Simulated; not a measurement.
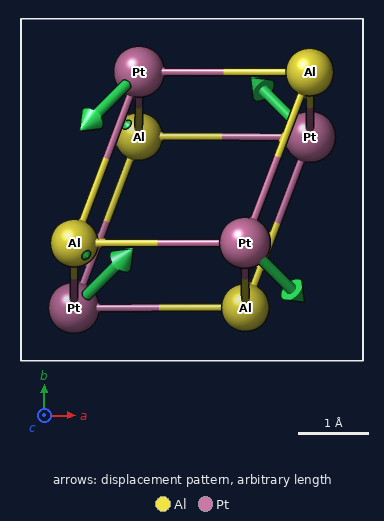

One vibrational mode of solid AlPt at the zone centre. Displacements are drawn as green arrows; their common scale and sign are arbitrary. The picture is a ball-and-stick view of the cell of the calculation, seen along the c axis.

All numbers below come from an electronic-structure code, DFT PBE, scalar-relativistic, plane waves, PAW. Set-up: plane-wave cutoff 420 eV; k-point mesh 8 × 8 × 8; occupations fermi dirac; smearing width 0.15 eV; no spin polarisation.

The frequencies depend somewhat on the k-mesh and the smearing.

> Describe the mode and give its frequency.

This is the A mode at 90 cm⁻¹, the lowest optical level, Raman-active by symmetry. Atoms of one kind move against one another, with no net shift of any sublattice.

Time and hardware: the PBE phonon run behind this took 11 min on one thread of Intel Xeon Platinum 8375C (Ice Lake), with a peak memory of 1.9 GiB. The host was shared with other jobs. The program was a development build.
